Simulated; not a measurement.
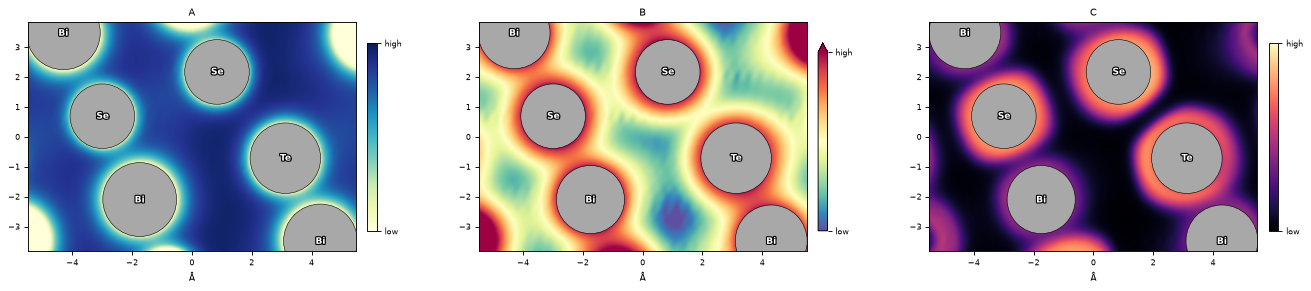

Bi2TeSe2: 3 fields on the (11̄0) plane of the conventional cell, with unlabelled colour scales. Grey discs cover the atomic cores.

Space group P1; a structure from a database of computed crystals, not necessarily the ambient phase; started from the database structure prototype, which need not be the ambient phase; changed on purpose from its base cell (shear xy strain +4.9%).

The calculation used DFT, r2SCAN, plane waves, PAW.

Which field does each panel show? The fields are: electron localisation function, electrostatic potential energy of an electron and valence pseudo-density.

Panel A: electrostatic potential energy of an electron (low next to the atoms, rising into the space between them). Panel B: valence pseudo-density. Panel C: electron localisation function. From the grid: Bi–Te (3.01 Å): the density is about 0.32 e/Å³ at the midpoint; the ELF peaks at about 0.65 in the valence shell of Te, 1.3 Å from its nucleus, and drops to about 0.35 between the two atoms. Bi–Se (3.05 Å): ρ at the midpoint is about 0.23 e/Å³; the ELF is about 0.35 at the midpoint.

Timing: the r2SCAN single point behind this (5 atoms in its input) took 1.7 min on 4 threads of Arm Neoverse V2, with a peak memory of 1.8 GiB. Launch command: `dft run input.yaml --threads 4 --pin off --max-ram 4608MiB --backend cpu --events-out ev --progress --plain --runs-dir out`. The host was shared, and the program was a development build.
